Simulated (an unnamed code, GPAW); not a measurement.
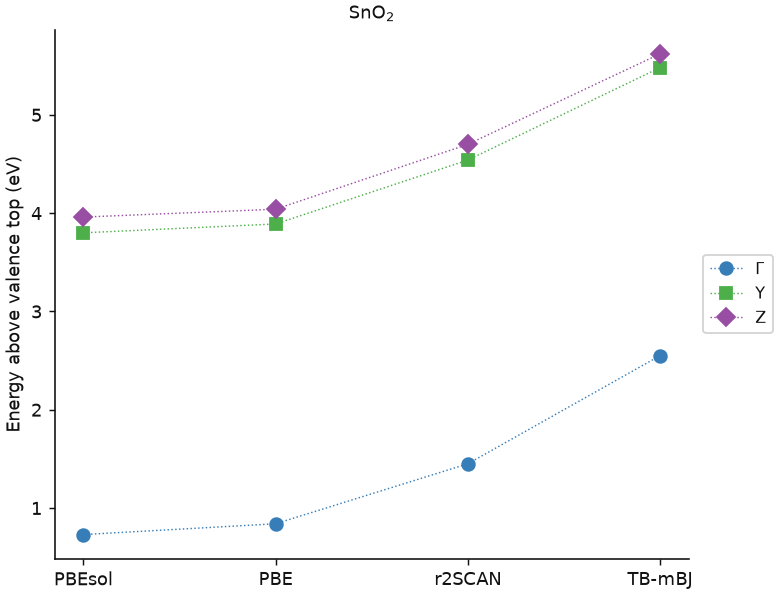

Lowest conduction level at each named k point, counted from the valence-band top at Γ, by several methods on one cell of SnO$_{2}$, space group Pnnm, 6 atoms in the cell; a = 4.79 Å, b = 4.87 Å, c = 3.24 Å, α = 90.00°, β = 90.00°, γ = 90.00°. All runs are without spin-orbit coupling and carry no moments. In reduced coordinates of the cell that was run, Y is (0.5, 0, 0) and Z is (0, 0.5, 0).

**Does r2SCAN shift these levels rigidly from PBE?**

The shifts are +0.61 eV at Γ, +0.65 eV at Y and +0.66 eV at Z, and at points that aren't plotted +0.78 eV (X), +0.78 eV (U), +0.79 eV (S), +0.69 eV (T) and +0.75 eV (R): over the named points that both runs hold, a spread of 0.17 eV on a mean of 0.72 eV, so one shift describes them only roughly.

**How do the methods rank at Γ?**

From low to high: PBEsol 0.73, PBE 0.84, r2SCAN 1.45, TB-mBJ 2.55 eV.

**Do the methods agree on which of these conduction levels is lowest?**

Yes: all put it at Γ.

```csv
method,program,Γ (eV),Y (eV),Z (eV)
PBEsol,unnamed-code LAPW,0.73,3.80,3.96
PBE,GPAW,0.84,3.89,4.04
r2SCAN,GPAW,1.45,4.54,4.70
TB-mBJ,GPAW,2.55,5.48,5.62
```

Settings. PBEsol: all-electron LAPW, 6×6×8 k mesh, Fermi-Dirac smearing of 0.05 eV (unnamed code). PBE: GPAW PAW data sets (gpaw-data 1.2.1), 6×6×8 k mesh, 800 eV cutoff, Fermi-Dirac smearing of 0.05 eV (GPAW). r2SCAN: GPAW PAW data sets (gpaw-data 1.2.1), 4×4×6 k mesh, 800 eV cutoff, Fermi-Dirac smearing of 0.05 eV (GPAW 26.7.0). TB-mBJ: GPAW PAW data sets for LDA (gpaw-data 1.2.1), 4×4×6 k mesh, 800 eV cutoff, Fermi-Dirac smearing of 0.05 eV (GPAW 26.7.0).

These are four of the 5 methods that were run on this cell. The runs come from different programs and meshes, which adds differences of its own. The usual form of SnO2 is rutile. LDA, GGA and most meta-GGA functionals understate gaps. r2SCAN and TB-mBJ: the PAW data sets were made with another functional. TB-mBJ: this is a model potential built to give gaps, with no total energy. In reduced coordinates of the cell that was run, X is (0, 0, 0.5), U is (0, 0.5, 0.5), S is (0.5, 0, 0.5), T is (0.5, 0.5, 0) and R is (0.5, 0.5, 0.5).

Wall times with 6 atoms in the input: PBEsol band structure in the unnamed code, 47 s on 4 threads, on Arm Neoverse V1 or Intel Xeon at 2.5 GHz (Skylake/Cascade Lake). The times give a sense of scale. The hosts were shared, so the times are rough. The unnamed code was a development build.
